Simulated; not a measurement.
Consider this structure.

```
Zn O
1.0
     3.23487    0.00000    0.00000
    -1.61743    2.80148    0.00000
     0.00000    0.00000    5.52505
Zn O
2 2
Direct
  0.66667 0.33333 0.50624
  0.33333 0.66667 0.00624
  0.66667 0.33333 0.87407
  0.33333 0.66667 0.37407
```

Characterise the structure given above.

The formula is ZnO. It belongs to space group P6_3mc (No. 186) and has a primitive hexagonal lattice. It adopts the structure known as wurtzite. The cell has 4 atoms, namely 2 Zn, 2 O. Around each Zn lie four O in a tetrahedral arrangement at 2.01 to 2.03 Å. O bonds to four Zn in a tetrahedral arrangement at 2.01 to 2.03 Å. The bonds build a three-dimensional framework.

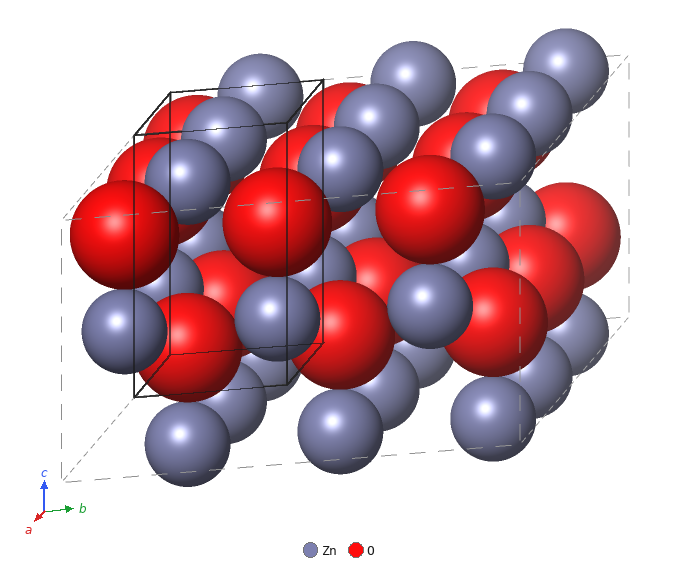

Shown here is a space-filling view of the crystal, taken slightly off an axis. The solid box is one conventional unit cell, and 3×3×1 cells are shown.

Its origin is a structure listed in the Materials Project. Earlier steps of the study, as a rule a relaxation of our own, may have changed the cell and positions, so they can lie some per cent off the listed ones. The program was used for an electronic-structure calculation on it.

At this level of theory the run's own cell isn't at rest (stretched, at -8 GPa), so its distances can differ from those at equilibrium, the more so the softer the solid.

Timing: the run behind this (4 atoms in its input, 2 SCF iterations) took 29 s of wall time on one thread of Intel Xeon Platinum 8259CL (Skylake/Cascade Lake), with a peak memory of 0.56 GiB. The command was `dft run input.yaml --threads 1 --pin off --max-ram 2560MiB --backend cpu --events-out ev --progress --plain --runs-dir out`. The host was shared with other jobs. The program was a development build.
